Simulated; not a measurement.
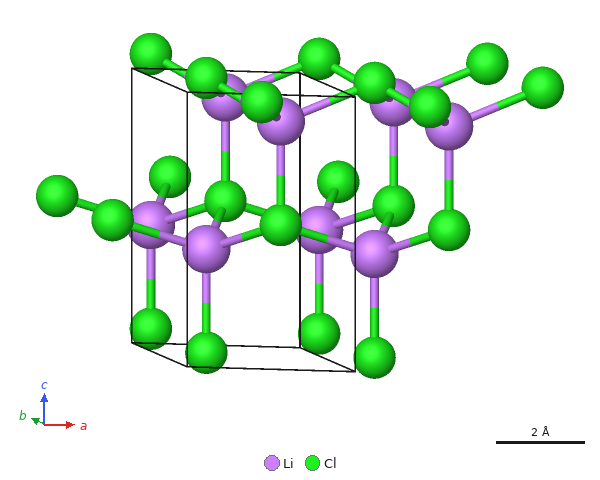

This is a symmetric starting cell of LiCl. A ball-and-stick model of the cell of the calculation, repeated 2 × 2 × 1 with one cell outlined, seen slightly off an axis.

Theory: DFT PBE, scalar-relativistic, plane waves, PAW. (plane-wave cutoff 420 eV; k-point mesh 9 × 9 × 4; occupations gaussian; smearing width 0.02 eV; no spin polarisation)

The variant: The cell is strained by +2.4 % along c and −6.6 % across it (volume −10.6 %) and atoms are displaced by 0.06 Å relative to the cell. No relaxation follows. The starting cell wasn't computed here and needn't be at equilibrium, so the pressure needn't be due to the change alone.

### What is the effect?

The pressure is 3.0 GPa (not all of it need come from the change, since the unchanged cell can be under pressure at this level too). The principal stresses (compression positive) are 1.2 GPa along c and 3.9 GPa across it. The largest forces, 0.016 eV/Å, act on Li and Cl. Some distances before and after: Cl–Li 2.397 → 2.310 to 2.332 Å. The space group stays P6_3mc (No. 186).

The changed structure in the same view:

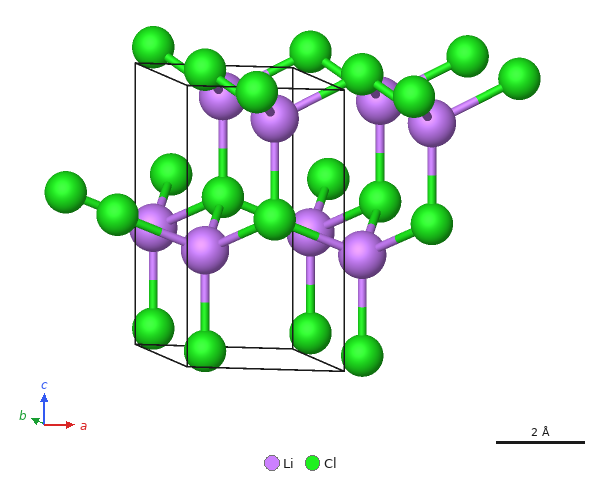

Run time: the PBE single point behind this (4 atoms in its input) took 2.3 s of wall time on one thread (processor not recorded). Launch command: `dft run input.yaml --threads 1 --pin off --max-ram 1331MiB --backend cpu --events-out ev --progress --plain --runs-dir out`. The program was a development build.
